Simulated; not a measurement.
# Mending a single-point calculation on ZnO

System: ZnO (Amm2, 4 atoms in the cell).
Method of run 1: DFT, pbe96, dispersion d3bj, plane waves, PAW.

The structure derives from a Materials Project entry. Text and figures count atoms from 1; the logs count them from 0 in places.

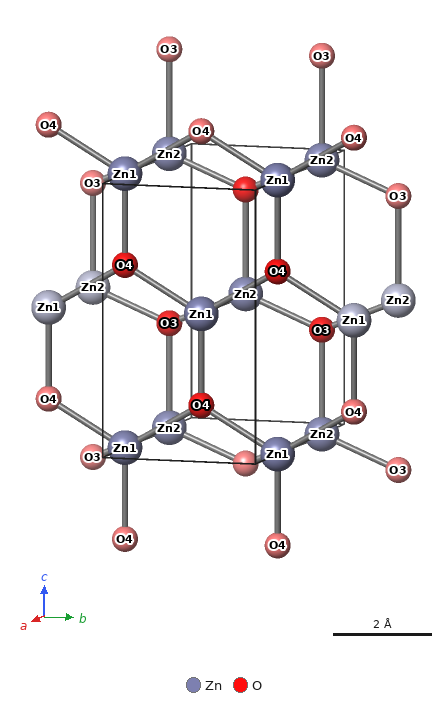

The structure as given in the input (ball-and-stick view of the cell 2 times as large as that of the calculation, set on its symmetry axes, seen slightly off an axis; neighbours outside the cell are drawn fainter; atoms are numbered from 1 in the order of the input). Near neighbours in the crystal (not all of them lie inside the picture): Zn has 3 O at 1.77 to 2.16 Å; O has 3 Zn at 1.77 to 2.16 Å.

## Input, run 1
```yaml
crystal:
  lattice:
    - [3.2662751495, 0.0, 0.0]
    - [-1.6331375747, 2.8286772553, 0.0]
    - [0.0, 0.0, 6.1688483439]
  atoms:
    - { symbol: Zn, position: [0.0, 0.0, 0.75] }
    - { symbol: Zn, position: [0.0, 0.0, 0.25] }
    - { symbol: O, position: [0.3810588205, 0.762117641, 0.25] }
    - { symbol: O, position: [0.6666666667, 0.3333333333, 0.75] }
basis:
  ecutwfc: 420
kpoints:
  mp_grid: { grid: [12, 12, 6] }
hamiltonian:
  xc: pbe96
  dispersion: d3bj
scf:
  occupations: { method: gaussian, width: 0.05 }
  max_iter: 50
output:
  forces: true
  eigenvalues: true
  stress: true
```

Command:
```bash
dft run input.yaml --threads 1 --pin off --max-ram 2560MiB --backend cpu --events-out ev --progress --plain --runs-dir out
```

Hardware: 1 thread of AMD EPYC (Zen 5), 32 GiB of memory available, shared host.

## Output (run 1)
```
Error: YAML parse error: error: line 16 column 7: hamiltonian.xc: unknown variant `pbe96`, expected one of `lda`, `lda-pw`, `pw92`, `pbe`, `pbesol`, `rpbe`, `revpbe`, `blyp`, `pbe0`, `revpbe0`, `b3lyp`, `b3lyp5`, `hse06`, `wpbeh`, `hiss`, `lc_wpbe`, `cam_b3lyp`, `hf`, `r2scan`, `r2scanh`, `r2scan0`, `r2scan50`
  --> <input>:16:7
   |
14 |   mp_grid: { grid: [12, 12, 6] }
15 | hamiltonian:
16 |   xc: pbe96
   |       ^ hamiltonian.xc: unknown variant `pbe96`, expected one of `lda`, `lda-pw`, `pw92`, `pbe`, `pbesol`, `rpbe`, `revpbe`, `blyp`, `pbe0`, `revpbe0`, `b3lyp`, `b3lyp5`, `hse06`, `wpbeh`, `hiss`, `lc_wpbe`, `cam_b3lyp`, `hf`, `r2scan`, `r2scanh`, `r2scan0`, `r2scan50`
17 |   dispersion: d3bj
18 | scf:
   |
```

### What should be changed in this input?

The input was spoiled on purpose: an unknown functional (`hamiltonian.xc`). The program refused the input: “YAML parse error: error: line 16 column 7: hamiltonian.xc: unknown variant `pbe96`, expected one of `lda`, `lda-pw`, `pw92`, `pbe`, `pbesol`, `rpbe`, `revpbe`, `blyp`, `pbe0`, `revpbe0`, `b3lyp`, `b3lyp5`, `hse06`, `wpbeh`, `hiss`, `lc_wpbe`, `cam_b3lyp`, `hf`, `r2scan`, `r2scanh`, `r2scan0`, `r2scan50` --> …”

A run of the same system that converges differs from this input as follows (lines with − go, lines with + come):
```diff
-  xc: pbe96
+  xc: pbe
-  max_iter: 50
```

## Output, shortened to warnings, some set-up lines, iterations and results (run 2)
```
Basis set: ecut = 420 eV, 1125 PW (Γ), exchange–correlation on 48×48×90 points (8 copies of the dense FFT grid, shifted against one another)
Symmetry: 4 space group operations
k-points: 172 of 864 (time reversal used)
Initial density: superposition of atomic densities (neutral atoms: chi_scale 0, normalization atom), corrected by the library's trained network
[...]
SCF iter   1: F=—  HF=-7773.214717 eV  |F-HF|=—  |Δ(HF+E_count)|=         —  Δρ=3.32e-3  dr2=4.70e-3  ethr=1.77e-3  ⟨swp⟩=5.9  Hψ=16629  notcnv=0
SCF iter   2: F=—  HF=-7773.215458 eV  |F-HF|=—  |Δ(HF+E_count)|=   7.41e-4  Δρ=1.28e-3  dr2=5.35e-4  ethr=1.31e-5  ⟨swp⟩=2.1  Hψ=8278  notcnv=0
SCF iter   3: F=—  HF=-7773.215386 eV  |F-HF|=—  |Δ(HF+E_count)|=   7.25e-5  Δρ=8.19e-4  dr2=3.60e-4  ethr=1.49e-6  ⟨swp⟩=2.0  Hψ=6243  notcnv=0
SCF iter   4: F=—  HF=-7773.215344 eV  |F-HF|=—  |Δ(HF+E_count)|=   4.22e-5  Δρ=2.39e-4  dr2=5.80e-5  ethr=1.00e-6  ⟨swp⟩=2.1  Hψ=6058  notcnv=0
SCF iter   5: F=—  HF=-7773.215261 eV  |F-HF|=—  |Δ(HF+E_count)|=   8.28e-5  Δρ=1.37e-4  dr2=1.65e-5  ethr=1.61e-7  ⟨swp⟩=2.6  Hψ=6498  notcnv=0
SCF iter   6: F=—  HF=-7773.215259 eV  |F-HF|=—  |Δ(HF+E_count)|=   1.84e-6  Δρ=5.34e-5  dr2=1.91e-6  ethr=4.59e-8  ⟨swp⟩=2.1  Hψ=6778  notcnv=0
SCF iter   7: F=—  HF=-7773.215259 eV  |F-HF|=—  |Δ(HF+E_count)|=   9.88e-8  Δρ=3.18e-5  dr2=4.66e-7  ethr=5.31e-9  ⟨swp⟩=2.5  Hψ=6800  notcnv=0
SCF iter   8: F=—  HF=-7773.215259 eV  |F-HF|=—  |Δ(HF+E_count)|=   4.62e-8  Δρ=1.60e-5  dr2=1.67e-7  ethr=1.29e-9  ⟨swp⟩=2.0  Hψ=6675  notcnv=0
SCF iter   9: F=-7773.215259 eV  HF=-7773.215259 eV  |F-HF|=1.47e-8  |Δ(HF+E_count)|=   1.73e-8  Δρ=5.27e-6  dr2=2.14e-8  ethr=2.78e-10  ⟨swp⟩=4.0  Hψ=13474  notcnv=0
SCF 1 converged in 9 iterations: F = -7773.215259 eV  dr2 = 2.14e-8
SCF converged after 9 iterations
Free energy (F): -7773.215259 eV
Harris-Foulkes:  -7773.215259 eV  (|F-HF|=1.47e-8)
Internal energy: -7773.215259 eV  (E = F + TS)
E sigma→0 (E₀):  -7773.215259 eV
Fermi energy:    5.603255 eV
--- Per-component energies (eV) ---
  E_band       = -18.834025
  E_kinetic    = 610.038360
  E_local      = -4478.751791  (includes V_loc(G=0)·N_el)
  E_nonlocal   = 1329.850821
  E_hartree    = 1839.237919
  E_xc         = -419.806789
  E_vxc        = -289.394899  (∫ρ·V_xc dr)
  E_paw        = -3974.569882  (= ΣΔE_a)
  E_vpaw       = -869.052372  (= ΣTr[D̂ρ^β])
  E_aug_tail   = 0.004206  (compensation charges beyond the density's cutoff)
  E_ewald      = -2678.469034
  E_disp       = -0.749069  (pairwise vdW)
  E_smearing   = -0.000000  (= −TS)
  E_closure    = -0.000000  (closes the sum)
  Σ components = -7773.215259   (vs F -7773.215259, Δ=0.00e0)
--- Forces (eV/Å), atoms counted from 1 ---
  atom   1  Zn    -0.00000000    -0.01903158    -0.00000000
  atom   2  Zn     0.00000000     1.65901410    -0.00000000
  atom   3  O     -0.00000000    -1.70030345     0.00000000
  atom   4  O      0.00000000     0.06032614    -0.00000000
  max |Σ_I F_I| component: 5.22e-6 eV/Å
--- Stress (GPa, compression-positive) ---
       11.698597      -0.000000      -0.000000
       -0.000000      -2.846039       0.000000
       -0.000000       0.000000       0.216481
  P = ⅓ Tr σ = 3.0230 GPa (30.230 kbar)
```

## The two runs side by side

```tsv
quantity	run 1	run 2
outcome	refused	converged
free energy per atom (eV)	–	−1943.3038
gap on the mesh (eV)	–	0.78
pressure (GPa)	–	3.02
volume per atom (Å³)	–	14.25
largest force (eV/Å)	–	1.700
SCF iterations	–	9
irreducible k-points	–	172
plane waves at Γ	–	1125
```
